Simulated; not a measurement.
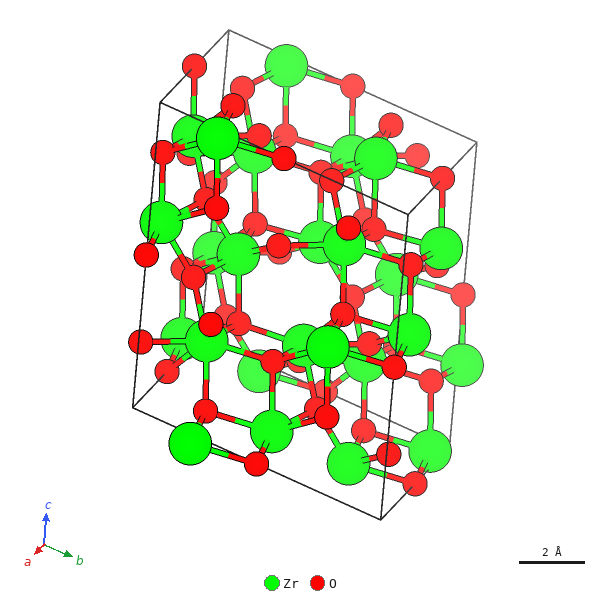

Shown here is a ball-and-stick view of the crystal, taken slightly off an axis. The frame is the supercell; atoms at its boundary are shown with their periodic copies. The host is ZrO$_{2}$, in a cell of 48 sites, and the cell is neutral.

Question: What imperfection does the supercell contain?

Answer: An oxygen vacancy. Around the empty site lie four Zr and two O at about 2.2 to 2.5 Å.

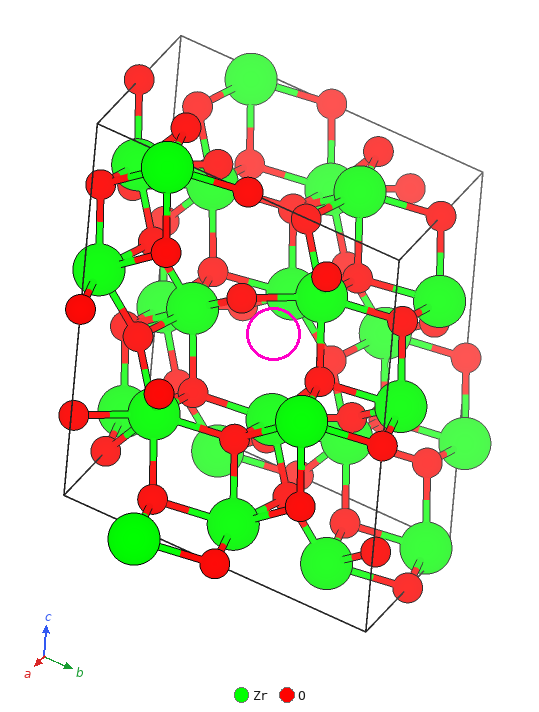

The same cell with a ring at the defect's site.

The atoms were relaxed in the host's cell with the program, DFT PBEsol, scalar-relativistic, plane waves, PAW.

Timing: the PBEsol relaxation behind this (47 atoms in its input) took 2.5 min on 4 threads of Arm Neoverse V2, with a peak memory of 2.6 GiB. The machine was shared, so the time is rough. The program was a development build.
